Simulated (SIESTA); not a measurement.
# Energy of GaAs along an even scaling of the cell

System: GaAs (Pmm2, 2 atoms in the cell).
Method: Kohn-Sham DFT of a periodic cell, PBEsol, PseudoDojo 0.4 standard, converted to PSML, no spin polarisation (SIESTA 5.4.2).

The 7 runs differ only in the geometry, by an even scaling of the cell at fixed fractional positions. The structure derives from a Materials Project entry.

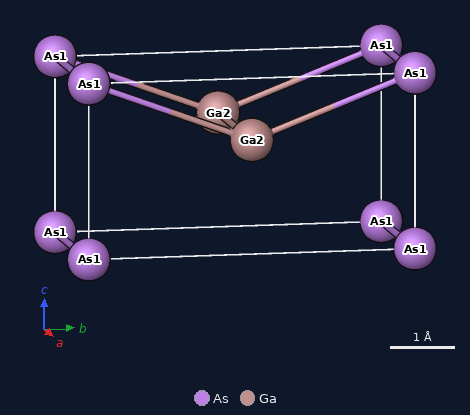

Figure 1. The structure of run 4 (ball-and-stick view of the cell of the calculation, seen slightly off an axis; atoms are numbered from 1 in the order of the input). An atom can appear more than once, as a periodic image.

**Input of run 4**
```
SystemName                      GaAs
SystemLabel                     GaAs
NumberOfSpecies                 2
NumberOfAtoms                   2
%block ChemicalSpeciesLabel
  1  33 As
  2  31 Ga
%endblock ChemicalSpeciesLabel

LatticeConstant                 1.0 Ang
%block LatticeVectors
     2.6750630000     0.0000000000     0.0000000000
     0.0000000000     5.2694780000     0.0000000000
     0.0000000000     0.0000000000     2.8221000000
%endblock LatticeVectors
AtomicCoordinatesFormat         Fractional
%block AtomicCoordinatesAndAtomicSpecies
     0.0000000000     0.0000000000     0.0006130000  1  As
     0.0000000000     0.5000000000     0.6493870000  2  Ga
%endblock AtomicCoordinatesAndAtomicSpecies

%block kgrid.MonkhorstPack
   10   0   0  0.0
    0   5   0  0.0
    0   0   9  0.0
%endblock kgrid.MonkhorstPack
XC.Functional                   GGA
XC.Authors                      PBEsol
PAO.BasisSize                   DZP
PAO.EnergyShift                 0.003 Ry
Mesh.Cutoff                     800 Ry
OccupationFunction              FD
ElectronicTemperature           0.05 eV
MaxSCFIterations                120
SCF.MustConverge                false
SCF.Mixer.Method                Pulay
SCF.Mixer.Weight                0.25
SCF.Mixer.History               8
SCF.DM.Tolerance                5.0e-05
SCF.H.Tolerance                 1.0e-03 eV
WriteForces                     true
Charge.Mulliken                 end
%block PAO.Basis
  As 4
  n=4 0 2
    5.501 0.000
  n=4 1 2
    7.312 0.000
  n=3 2 2
    2.890 0.000
  n=4 2 1
    7.312
  Ga 4
  n=4 0 2
    6.562 0.000
  n=4 1 2
    9.354 0.000
  n=3 2 2
    3.582 0.000
  n=4 2 1
    9.354
%endblock PAO.Basis
```

Command:
```bash
siesta GaAs.fdf > GaAs.out 2>&1
```

Run 3 differs from it as follows:
```diff
-     2.6750630000     0.0000000000     0.0000000000
-     0.0000000000     5.2694780000     0.0000000000
-     0.0000000000     0.0000000000     2.8221000000
+     2.6571090161     0.0000000000     0.0000000000
+     0.0000000000     5.2341113102     0.0000000000
+     0.0000000000     0.0000000000     2.8031591608
```

**Results, with one run withheld**

```csv
run,volume per atom (Å³),"free energy per atom, from the lowest run given (meV)",pressure (GPa)
1,18.697,2.19,1.72
2,19.095,0.00,0.11
3,19.493,?,?
4,19.890,6.30,−2.55
5,20.288,14.11,−3.65
6,20.686,24.40,−4.60
7,21.084,36.92,−5.47
```

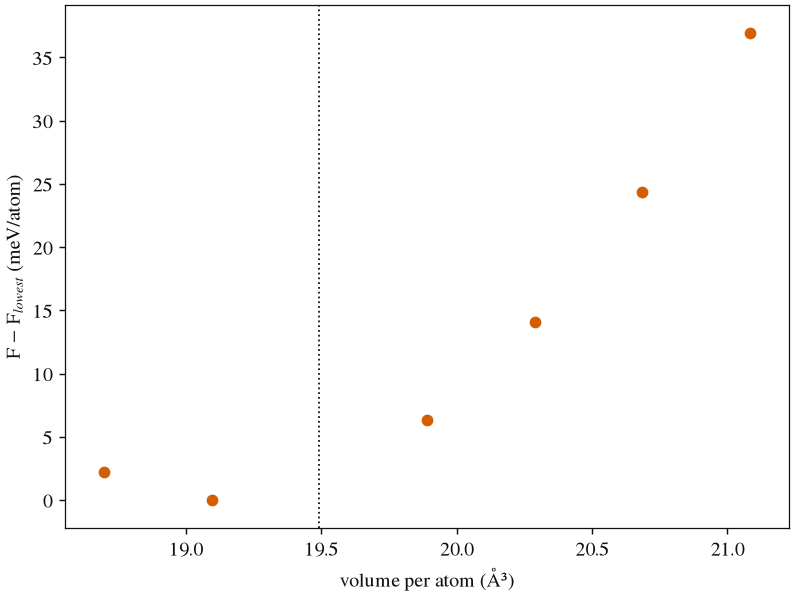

Figure 2. Free energy per atom of the runs given; the dotted line marks run 3.

Estimate the energy of run 3 from the others.

A cubic polynomial in V^(−2/3) (the Birch–Murnaghan form), fitted to the 6 runs given, misses them by at most 0.04 meV per atom. With x = V^(−2/3) − 0.13605 Å⁻², it reads F = 6.9523 − 3658 x + 4.7078e+05 x² + 2.0985e+06 x³ (meV per atom). At run 3 it gives 1.51 meV per atom, and the run itself gives 1.47. The slope of the fit gives a pressure −dF/dV of −1.31 GPa there, and the run prints −1.25 GPa. The two needn't agree exactly: the fit is approximate, and the printed stress is taken on a finite basis. The fit has its minimum at 19.123 Å³ per atom, where V d²F/dV² gives 72 GPa. Cell shape and fractional positions are held, so this is the stiffness under even scaling; the relaxed bulk modulus wasn't computed.

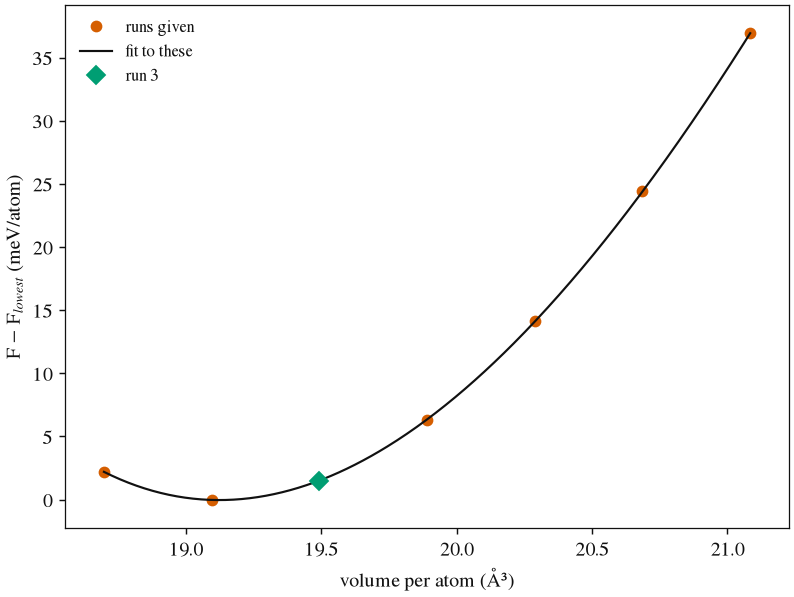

Figure 3. The fit and the withheld run.

**Some lines of the output (run 3)**
```
[...]
outcell: Cell volume (Ang**3)        :     38.9852
stepf: Fermi-Dirac step function
siesta: Etot    =     -4959.254650
siesta: FreeEng =     -4959.263292
        iscf     Eharris(eV)        E_KS(eV)     FreeEng(eV)     dDmax    Ef(eV) dHmax(eV)
siesta: E_KS(eV) =            -4959.3522
siesta: E_KS - E_eggbox =     -4959.3522
siesta: Etot    =     -4959.352247
siesta: FreeEng =     -4959.360106
siesta:         Fermi =      -4.799507
siesta: Cell volume =         38.985229 Ang**3
    Orbital volume contribution        =           2.682094 eV
```

Notes: Points of doubt noted for this run: mulliken charges of long orbitals. With a small basis of atomic orbitals these values can differ much from converged plane-wave results.

Run times: 7 timed runs behind this (PBEsol single point; inputs of 2 atoms) took 75 to 97 s of wall time each (median 91 s), on one thread of Arm Neoverse V2. Launch command of the longest: `siesta < GaAs.fdf > GaAs.out 2>&1`. The hosts were shared, so the times are rough.
